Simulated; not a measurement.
# Run report: SiC, single-point calculation

- system: SiC (P1, 8 atoms in the cell)
- method: DFT, PBE, plane waves, PAW, no spin polarisation

The structure derives from a Materials Project entry. Some settings of this run were made unusual or wrong on purpose.

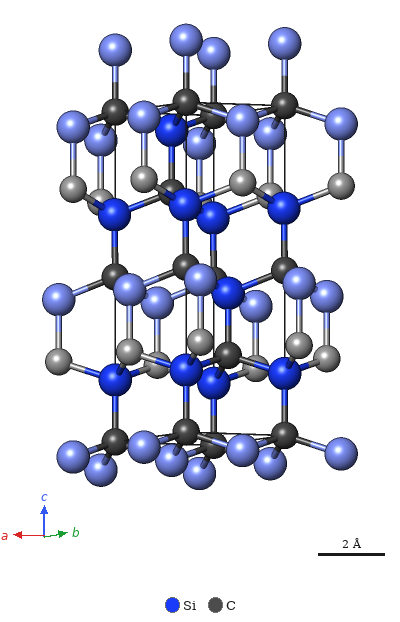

*The input geometry (ball-and-stick view of the cell of the calculation, seen at an oblique angle; neighbours outside the cell are drawn fainter).*

Input:
```yaml
crystal:
  lattice:
    - [3.0941201807, 0.0, 0.0]
    - [-1.5470600903, 2.6795866789, 0.0]
    - [0.0, 0.0, 10.1293391985]
  atoms:
    - { symbol: Si, position: [0.6666666667, 0.3333333333, 0.9378441878] }
    - { symbol: Si, position: [0.3333333333, 0.6666666667, 0.4378441878] }
    - { symbol: Si, position: [0.0290874287, 0.0290874287, 0.6878995565] }
    - { symbol: Si, position: [0.0, 0.0, 0.1878995565] }
    - { symbol: C, position: [0.6666666667, 0.3333333333, 0.7498074459] }
    - { symbol: C, position: [0.3333333333, 0.6666666667, 0.2498074459] }
    - { symbol: C, position: [0.0, 0.0, 0.5004478098] }
    - { symbol: C, position: [0.0, 0.0, 0.0004478098] }
basis:
  ecutwfc: 420
kpoints:
  mp_grid: { grid: [1, 1, 1] }
hamiltonian:
  xc: pbe
scf:
  occupations: { method: gaussian, width: 0.05 }
  max_iter: 75
output:
  forces: true
  eigenvalues: true
  stress: true
```

Hardware: 2 threads of Intel Xeon (Granite Rapids), 32 GiB of memory available, shared host.

Launch command:
```bash
dft run input.yaml --threads 2 --pin off --max-ram 5120MiB --backend cpu --events-out ev --progress --plain --runs-dir out
```

Output:
```
Engine: dft, x86_64-unknown-linux-gnu
Pseudopotentials: kind: paw
Pseudopotential: Si, paw, valence charge 4, recommended cutoff 420 eV (normal), Si.paw
Pseudopotential: C, paw, valence charge 4, recommended cutoff 420 eV (normal), C.paw
Functional definition: PBE
  parameter kappa = 0.804
  parameter beta = 0.06672455060314922
  exchange = pbe_x(kappa = kappa, mu = beta*pi^2/3)
  correlation = pbe_c(beta = beta)
Crystal: 8 atoms, lattice volume = 83.982 Å³
Basis set: ecut = 420 eV, 1629 PW (Γ), exchange–correlation on 48×48×144 points (8 copies of the dense FFT grid, shifted against one another)
Bands: 24, of which v1, the nominal top of the filled ones, is band 16 counted from 1 (15 counted from 0)
Symmetry: 1 space group operations
Space group: P1 (ITA 1), of the structure as read, at distance tolerance 4.4e-5 Å
k-points: 1
Non-local potential: Si, projectors of the file, l = 0: 2, l = 1: 2, l = 2: 2
Non-local potential: C, projectors of the file, l = 0: 2, l = 1: 2, l = 2: 1
PAW form: soft (Blöchl's): semilocal exchange-correlation on the pseudo side does not see the compensation charge
PAW one-centre angular grid: Si, 110 points (default); XC on 64 Gauss nodes
PAW one-centre angular grid: C, 110 points (default); XC on 64 Gauss nodes
Initial density: superposition of atomic densities (neutral atoms: chi_scale 0, normalization atom), corrected by the library's trained network
Initial wavefunctions: pseudopotential atomic-orbital guess
Functional: x = pbe(κ = 0.804, μ = 0.2195149727645171), c = pbe(β = 0.06672455060314922)
SCF iter   1: F=—  HF=-3514.555214 eV  |F-HF|=—  |Δ(HF+E_count)|=         —  Δρ=1.03e-1  dr2=7.82e0  ethr=1.77e-3  ⟨swp⟩=6.0  Hψ=130  notcnv=0
preconditioner: auto → none  [insulator: Δε(μ)=4.785 eV  Ē_g=11.136 eV  σ=0.050 eV  W_gap=1.00  n_scr=6 (ndim 8)  ℏωp=22.9 eV  f_vac=0.000  D(μ)=0.00/eV (n_scr^D=0)  ε∞_Penn≈5.2]
SCF iter   2: F=—  HF=-3512.400848 eV  |F-HF|=—  |Δ(HF+E_count)|=    2.15e0  Δρ=3.39e-2  dr2=4.28e-1  ethr=1.77e-3  ⟨swp⟩=3.0  Hψ=61  notcnv=0  defer=1
SCF iter   3: F=—  HF=-3512.450431 eV  |F-HF|=—  |Δ(HF+E_count)|=   4.96e-2  Δρ=1.35e-2  dr2=7.02e-2  ethr=1.34e-3  ⟨swp⟩=2.0  Hψ=30  notcnv=0  defer=1
SCF iter   4: F=—  HF=-3512.476593 eV  |F-HF|=—  |Δ(HF+E_count)|=   2.62e-2  Δρ=9.46e-4  dr2=1.24e-3  ethr=2.20e-4  ⟨swp⟩=3.0  Hψ=46  notcnv=0  defer=1
SCF iter   5: F=—  HF=-3512.476527 eV  |F-HF|=—  |Δ(HF+E_count)|=   6.63e-5  Δρ=4.48e-4  dr2=2.32e-4  ethr=3.86e-6  ⟨swp⟩=2.0  Hψ=35  notcnv=0
automatic band count: iteration 5 solves 23 bands in place of 24: the levels show a gap, and the empty bands left out lie too high to hold charge; the band table lists the bands solved (type scf.n_extra_bands for more)
SCF iter   6: F=—  HF=-3512.476539 eV  |F-HF|=—  |Δ(HF+E_count)|=   1.17e-5  Δρ=1.42e-4  dr2=2.03e-5  ethr=7.25e-7  ⟨swp⟩=3.0  Hψ=44  notcnv=0
SCF iter   7: F=—  HF=-3512.476531 eV  |F-HF|=—  |Δ(HF+E_count)|=   7.50e-6  Δρ=3.56e-5  dr2=9.21e-7  ethr=6.33e-8  ⟨swp⟩=2.0  Hψ=36  notcnv=0
SCF iter   8: F=-3512.476531 eV  HF=-3512.476531 eV  |F-HF|=1.25e-8  |Δ(HF+E_count)|=   2.74e-7  Δρ=1.02e-5  dr2=4.28e-8  ethr=3.13e-10  ⟨swp⟩=7.0  Hψ=121  notcnv=0
SCF 1 converged in 8 iterations: F = -3512.476531 eV  dr2 = 4.28e-8
  greatest PAW one-centre occupation: 0.634 electrons in one spin orbital (limit 2), on the C atom at site 4 (counted from 0), in its partial waves of l = 1
```

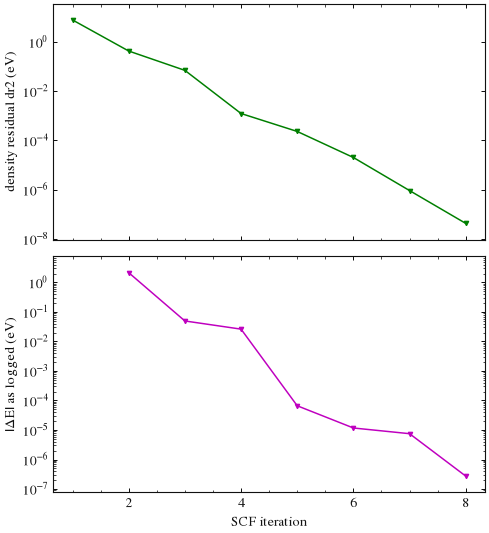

*Convergence of the self-consistent field: density residual dr2 and size of the energy change against the SCF iteration.*

The residual falls at every step.

```
SCF converged after 8 iterations
Free energy (F): -3512.476531 eV
Harris-Foulkes:  -3512.476531 eV  (|F-HF|=1.25e-8)
Internal energy: -3512.476531 eV  (E = F + TS)
E sigma→0 (E₀):  -3512.476531 eV
Fermi energy:    12.790488 eV
--- Per-component energies (eV) ---
  E_band       = 173.412177
  E_kinetic    = 618.666962
  E_local      = -468.482708  (includes V_loc(G=0)·N_el)
  E_nonlocal   = 185.120175
  E_hartree    = 159.911828
  E_xc         = -422.594593
  E_vxc        = -438.527465  (∫ρ·V_xc dr)
  E_paw        = -2452.499469  (= ΣΔE_a)
  E_vpaw       = -43.186841  (= ΣTr[D̂ρ^β])
  E_aug_tail   = 0.000064  (compensation charges beyond the density's cutoff)
  E_ewald      = -1132.598791
  E_smearing   = -0.000000  (= −TS)
  E_closure    = 0.000000  (closes the sum)
  Σ components = -3512.476531   (vs F -3512.476531, Δ=0.00e0)
--- Forces (eV/Å), atoms counted from 1 ---
  atom   1  Si    -0.01204828    -0.01808581     1.87586949
  atom   2  Si     0.02865243     0.06034832     1.87905022
  atom   3  Si    -1.03318012    -1.43197118     1.60987747
  atom   4  Si     0.00447889     0.00791457     1.71840589
  atom   5  C      0.87007446     1.13830096    -1.71989737
  atom   6  C      0.00886622     0.01363575    -1.84472001
  atom   7  C      0.11693914     0.19722430    -1.75469341
  atom   8  C      0.01618747     0.03258751    -1.76440202
  max |Σ_I F_I| component: 5.10e-4 eV/Å
--- Stress (GPa, compression-positive) ---
       25.762466       0.404161       0.427269
        0.403988      25.315309       0.334452
        0.427231       0.334548      18.982353
  P = ⅓ Tr σ = 23.3534 GPa (233.534 kbar)
--- Band table (eV) ---
  k-point 0: bands = ["-5.3793", "-4.1786", "-4.1292", "-1.5794", "1.2042", "5.7244", "5.7772", "9.0983", "9.2654", "9.6267", "9.7560", "9.8430", "10.0305", "10.3873", "10.5344", "10.7250", "14.8560", "15.4135", "15.9955", "16.3011", "16.3423", "16.4185", "16.4709"]
```

What the run reported:

| quantity | value |
| --- | --- |
| outcome | converged |
| space group (tolerance 0.01 Å) | P1 (1) |
| electrons treated | 32 |
| free energy | −3512.4765 eV |
| Fermi energy | 12.790 eV |
| gap on the k-point mesh | 4.13 eV |
| pressure | 23.35 GPa |
| largest force (length of the vector) | 2.389 eV/Å |
| peak memory | 0.33 GiB |

A setting was made wrong on purpose: one k-point for a small cell (`kpoints.mp_grid.grid`). One point cannot sample the zone of a small cell. The run converged all the same; its numbers are those of the faulty input and shouldn't be used.

Timing: the run behind this (8 atoms in its input) needed 0.31 s (wall time) on 2 threads of Intel Xeon 6975P-C (Granite Rapids). The machine was shared, so the time is rough. The program was a development build.
